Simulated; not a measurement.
System: BeBr2, space group Ibam, 6 atoms in the cell.

```cif
data_structure
_symmetry_space_group_name_H-M 'P 1'
_symmetry_Int_Tables_number 1
_cell_length_a 5.5501
_cell_length_b 5.5761
_cell_length_c 6.5276
_cell_angle_alpha 64.715
_cell_angle_beta 115.159
_cell_angle_gamma 90.000
_cell_volume 161.21
loop_
_atom_site_label
_atom_site_type_symbol
_atom_site_fract_x
_atom_site_fract_y
_atom_site_fract_z
_atom_site_occupancy
Br1 Br 0.11501 0.09919 0.23002 1
Br2 Br 0.88499 0.90081 0.76998 1
Br3 Br 0.38499 0.32921 0.76998 1
Br4 Br 0.61501 0.67079 0.23002 1
Be1 Be 0.25000 0.00000 0.00000 1
Be2 Be 0.75000 0.00000 0.00000 1
```

Level of theory: DFT with PBE, PAW plane waves, no spin polarisation, 5×5×5 k mesh.

What does the calculation give for the electronic structure? The path is Γ–X–F0–Σ0–Γ–Λ0–G0–X–Γ–R–W.

An insulator. The gap along this path is 5.33 eV and indirect, from the valence-band top between Σ0 and Γ to the conduction-band bottom at Γ; the smallest direct gap is 5.50 eV, at Γ. The top valence band spans 0.5 eV and the lowest conduction band 1.2 eV. The direct gaps are 5.50 eV at Γ, 6.55 eV at R and 6.09 eV at Λ0. By projected weight, the top eV of the valence band is Br almost alone.

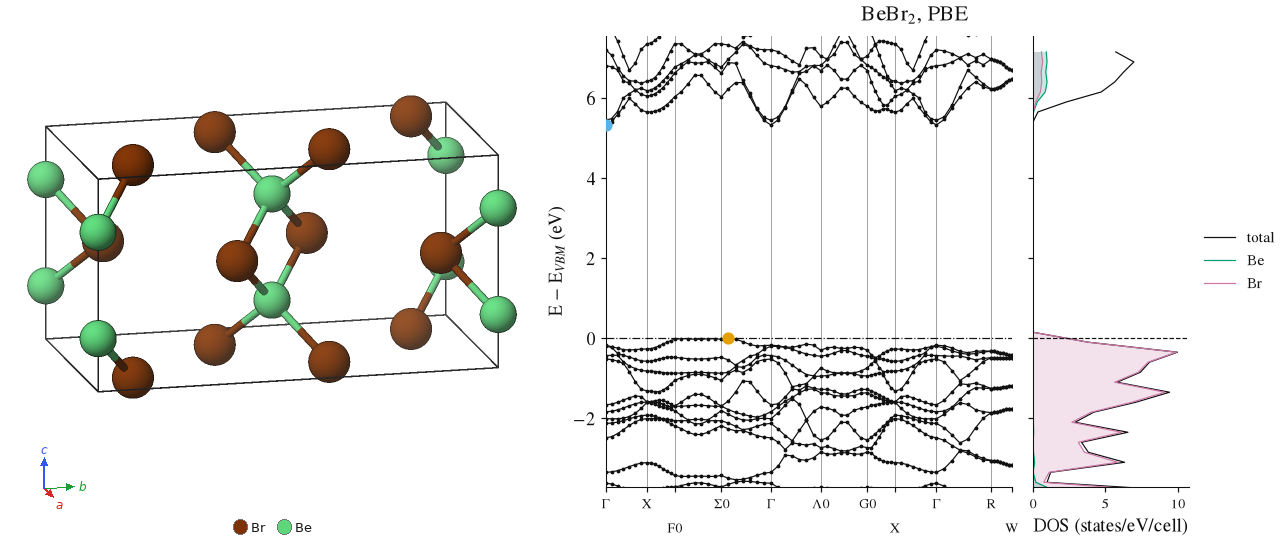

Band structure and density of states, beside the structure. Energies are counted from the top of the valence band. The path runs straight from each named point to the next. The partial curves are projected on Löwdin-orthogonalised atomic shells; they sum to less than the total at higher energies, where shells without a projector contribute.

Time and hardware: the run behind this (6 atoms in its input) needed 1.7 min (wall time) on one thread (processor not recorded). The command was `dft run input.yaml --threads 1 --pin off --max-ram 2560MiB --backend cpu --events-out ev --progress --plain --runs-dir out`. The program was a development build.
